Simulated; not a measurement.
```
CELL_PARAMETERS angstrom
7.07478 0.00000 0.00000
0.00000 7.07478 0.00000
0.00000 0.00000 7.07478
ATOMIC_POSITIONS crystal
Hf 0.50000 0.00000 0.00000
Hf 0.00000 0.50000 0.00000
Hf 0.00000 0.00000 0.50000
Hf 0.50000 0.50000 0.50000
Hf 0.75000 0.25000 0.25000
Hf 0.25000 0.75000 0.25000
Hf 0.25000 0.25000 0.75000
Hf 0.75000 0.75000 0.75000
V 0.12500 0.12500 0.12500
V 0.62500 0.62500 0.12500
V 0.62500 0.12500 0.62500
V 0.12500 0.62500 0.62500
V 0.12500 0.37500 0.37500
V 0.62500 0.87500 0.37500
V 0.62500 0.37500 0.87500
V 0.12500 0.87500 0.87500
V 0.37500 0.37500 0.12500
V 0.87500 0.87500 0.12500
V 0.87500 0.37500 0.62500
V 0.37500 0.87500 0.62500
V 0.37500 0.12500 0.37500
V 0.87500 0.62500 0.37500
V 0.87500 0.12500 0.87500
V 0.37500 0.62500 0.87500
```

Space group Fd-3m; changed on purpose from its base cell (volume × 0.88); computed pressure about 16 GPa in this cell; the program warned that a starting moment wasn't kept; spin-polarised, but the moments vanished.

Method: DFT r2SCAN, scalar-relativistic, plane waves, PAW.

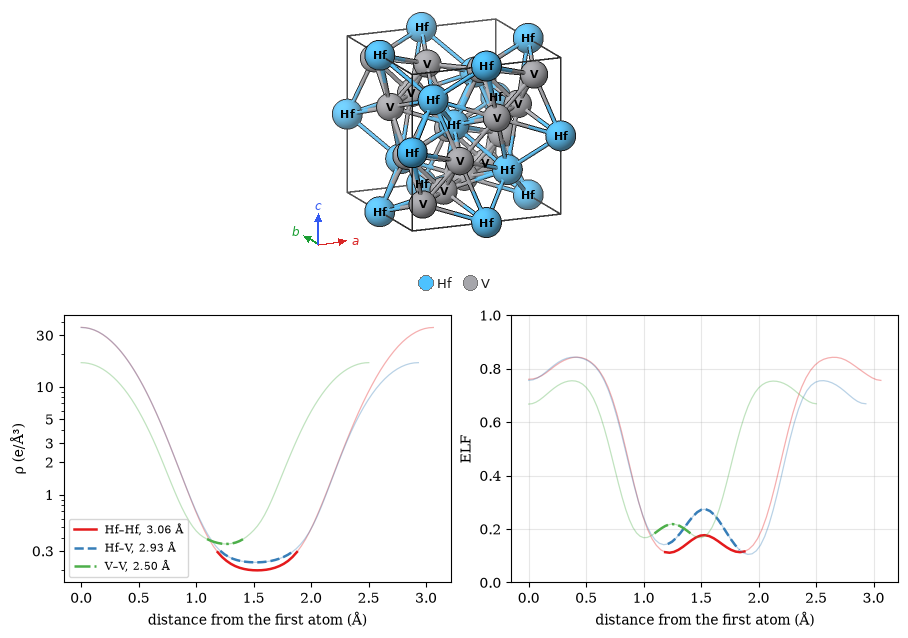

HfV₂. Valence charge density (pseudo) and electron localisation function along straight lines between neighbouring atoms. Thin, pale parts lie inside the atomic spheres. The structure is drawn too.

Core electrons are frozen (PAW), and the valence fields are smoothed inside the atomic spheres.

What can be read from the curves?

Answer. Hf–Hf (3.06 Å): the density is about 0.2 e/Å³ at the midpoint; the ELF is about 0.20 at the midpoint: no localised pair shows between them.
Hf–V (2.93 Å): ρ is about 0.24 e/Å³ halfway; the ELF is about 0.25 at the midpoint (no localised pair shows between them).
V–V (2.50 Å): the density is about 0.35 e/Å³ at the midpoint; the ELF is about 0.20 at the midpoint: no localised pair shows between them.

Cost: a run of the r2SCAN single point behind this (6 atoms in its input) took 3.2 min on 2 threads of virtual AMD Turin (Zen 5), with a peak memory of 1 GiB. The command was `dft run input.yaml --threads 2 --pin off --max-ram 5120MiB --backend cpu --events-out ev --progress --plain --runs-dir out`. The host was shared, so the time is rough. The program was a development build.
